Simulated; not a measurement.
Input file:

```
crystal:
  lattice:
    - [0.0, 3.235, 3.235]
    - [3.235, 0.0, 3.235]
    - [3.235, 3.235, 0.0]
  atoms:
    - { symbol: Bi, position: [-0.017056, -0.008804, 0.023815] }
    - { symbol: Te, position: [0.496114, 0.492255, 0.502187] }
hamiltonian:
  xc: pbesol
  pseudopotentials: { kind: paw }
kpoints:
  mp_grid: { grid: [7, 7, 7] }
scf:
  occupations: { method: fermi_dirac, width: 0.05 }
output:
  forces: true
  stress: true
  eigenvalues: true
  write_density: true
  write_potential: true
  elf: true
  volumetric_format: npy
```

Launched as:

```sh
dft run input.yaml --threads 2 --pin off --max-ram 5632MiB --backend cpu --events-out ev --progress --plain --runs-dir out
```

Below, planes, directions and counts refer to the conventional cell (a = 4.57 Å, b = 4.57 Å, c = 4.57 Å, α = 60.00°, β = 60.00°, γ = 60.00°).

Space group P1; changed on purpose from its base cell (atoms moved at random by about 0.05 A).

Theory: Kohn-Sham DFT of a periodic cell, PBEsol, built-in PAW.

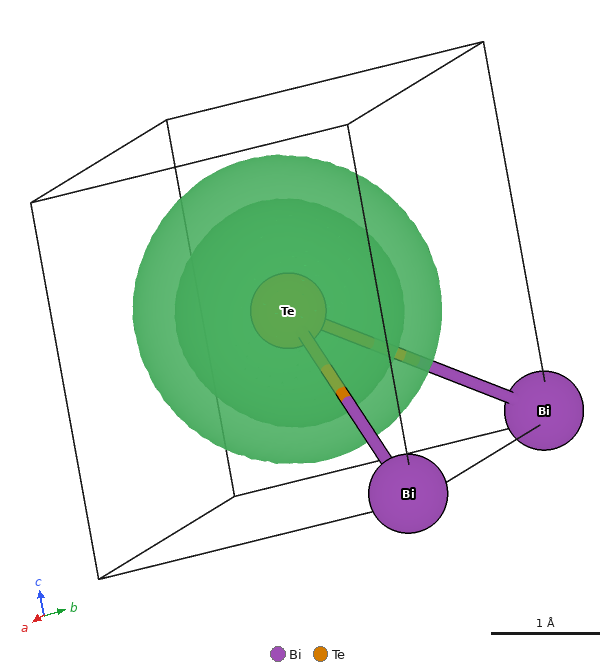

BiTe. Isosurface of the ELF at 0.55 (green), seen slightly off an axis. Only the valence region is drawn (cores and ρ < 0.01 e/Å³ removed). Sticks mark near contacts.

In a PAW calculation such maps are meaningful between the atoms, not at the nuclei.

> Identify the bonds, lone pairs and shells in this picture.

At this value the surface marks out one region wrapped around Te (its valence shell), counted in one cell of 2 atoms. Any copies at cell faces, edges or corners count once. Profiles from the grid: Bi–Te (3.17 Å): the ELF peaks at about 0.60 in the valence shell of Te, 1.3 Å from its nucleus, and drops to about 0.40 between the two atoms. Bi–Te (3.26 Å): the ELF peaks at about 0.60 in the valence shell of Te, 1.3 Å from its nucleus, and drops to about 0.35 between the two atoms.

> Does the calculation make it a metal, or give it a gap?

It has no gap at the Fermi level at this level of theory.
